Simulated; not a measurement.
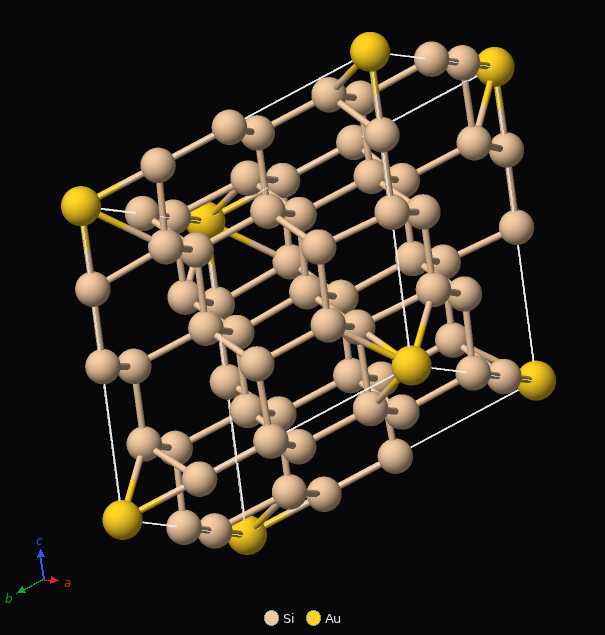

The figure gives a ball-and-stick picture of the atoms, viewed from a general direction. The simulation cell is outlined; an atom on or near a face, edge or corner is repeated at each equivalent position.

What can be read from this drawing?

- The structure is one of Si$_{32}$Au.
- One cell contains 32 Si, 1 Au, 33 atoms in all.
- The coordination shell of Au holds ten Si.
- The bonds build a three-dimensional framework.

It goes back to a structure listed in the Materials Project, repeated into a supercell with a point defect put in. Later steps of the study changed the cell or its atoms. The atoms were relaxed in a fixed cell with the program, DFT PBEsol, scalar-relativistic, plane waves, PAW.

The PBEsol relaxation behind this (33 atoms in its input) took 17 s of wall time on 8 threads of Intel Xeon 6975P-C (Granite Rapids), with a peak memory of 1.7 GiB. The host was shared, and the program was a development build.
